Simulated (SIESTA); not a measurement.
System: Si (space group I4_1/amd).

Computed with SIESTA 5.4.2: DFT in numerical atomic orbitals with pseudopotentials, no spin polarisation; energies at scaled volumes of the given cell, shape and fractions fixed, counted from the fit's minimum, third-order Birch-Murnaghan fit. All runs: no spin polarisation.

| setting | value |
| --- | --- |
| k mesh | 11×11×11 |
| occupations | Fermi–Dirac |
| smearing width | 0.05 eV |
| potentials | PseudoDojo 0.4 standard, converted to PSML, two zetas on semicore shells |

Predict the pressure against volume, with one curve for each functional. The cases: PBEsol; LDA.

The fitted equilibrium volumes, smallest first, are LDA 14.932, PBEsol 15.164 Å³/atom. The fitted bulk moduli, smallest first, are PBEsol 110.2, LDA 110.9 GPa. For PBEsol, the pressure falls from 10.03 GPa at volume 14.053 Å³/atom to −4.36 GPa at 15.847 Å³/atom, and changes sign near 15.17 Å³/atom. For LDA, the pressure falls from 7.77 GPa at volume 14.053 Å³/atom to −5.71 GPa at 15.847 Å³/atom, and changes sign near 14.93 Å³/atom.

PBEsol:
| volume (Å³/atom) | pressure (GPa) |
| --- | --- |
| 14.053 | 10.03 |
| 14.352 | 6.94 |
| 14.651 | 4.12 |
| 14.950 | 1.63 |
| 15.249 | −0.59 |
| 15.548 | −2.58 |
| 15.847 | −4.36 |

LDA:
| volume (Å³/atom) | pressure (GPa) |
| --- | --- |
| 14.053 | 7.77 |
| 14.352 | 4.84 |
| 14.651 | 2.22 |
| 14.950 | −0.12 |
| 15.249 | −2.21 |
| 15.548 | −4.06 |
| 15.847 | −5.71 |

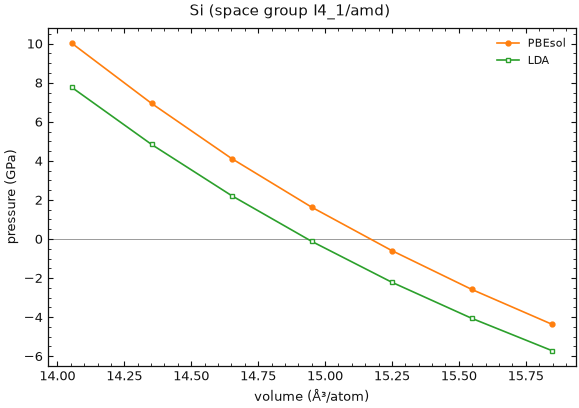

Limits of the calculation: mulliken charges mean little with such far-reaching orbitals; the atomic fractions, and in a volume scan the shape, are frozen while scaling, which makes layered, chain and framework solids too stiff.

Wall-clock times with 2 atoms in the input: PBEsol single point (7 runs), 37 to 49 s each; LDA single point (7 runs), 82 s to 1.7 min each; PBEsol equation of state, 5 min; LDA equation of state, 10 min. They ran on one thread of Intel Xeon 6975P-C (Granite Rapids) or Intel Xeon Platinum 8259CL (Skylake/Cascade Lake). This isn't a like-for-like benchmark. The hosts were shared with other jobs.
